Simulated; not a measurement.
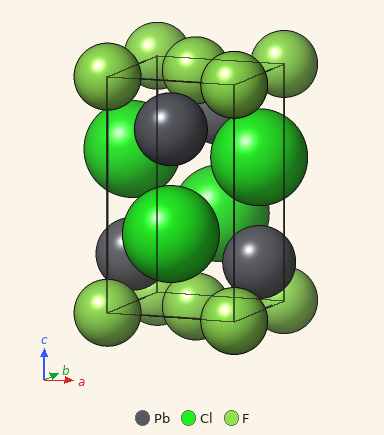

The image is a space-filling drawing of a crystal, viewed slightly off an axis. Lines trace the edges of the conventional unit cell.

PbClF, PbFCl type, space group P4/nmm (No. 129), a = 4.087 Å, b = 4.087 Å, c = 7.188 Å, α = 90.00°, β = 90.00°, γ = 90.00°. Origin of the cell: a structure based on an entry of the Crystallography Open Database. Earlier steps of the study, as a rule a relaxation of our own, may have changed the cell and positions, so they can lie some per cent off the listed ones. A calculation with the program used it as input.

This one geometry was computed with an electronic-structure code (DFT, plane waves, PAW) at three levels of theory: HSE06, r2SCAN and PBE.

**Which level gives the highest pressure at this volume, and what does that say about its equilibrium volume?**

Highest: PBE (3.4 GPa), which points to the largest equilibrium volume. Lowest, with the smallest volume: r2SCAN (1.2 GPa). Levels within 0.5 GPa of each other can't be told apart.

**How does the band gap change with the level of theory?**

PBE: a gap of 3.47 eV, indirect, though the smallest direct gap is only 1 meV larger; r2SCAN: a gap of 3.91 eV, indirect; HSE06: a gap of 4.52 eV, indirect.

**Collect the results in a table.**

| level | cutoff (eV) | k-mesh of the run's cell | gap (eV) | pressure (GPa) |
| --- | --- | --- | --- | --- |
| HSE06 | 420 | 4×4×2 | 4.52 | 1.9 |
| r2SCAN | 500 | 6×6×4 | 3.91 | 1.2 |
| PBE | 420 | 6×6×4 | 3.47 | 3.4 |

Gaps are taken on the k-mesh, the band path or extra points of each run.

Wall time of the runs with 6 atoms in the input: PBE single point, 4.5 s; r2SCAN single point, 11 s; HSE06 single point, 78 s. They ran on 4 threads of Arm Neoverse N1. Launch command: `dft run input.yaml --threads 4 --pin off --max-ram 4608MiB --backend cpu --events-out ev --progress --plain --runs-dir out`. Each time covers all that its run computed. The hosts were shared with other jobs. The program was a development build.
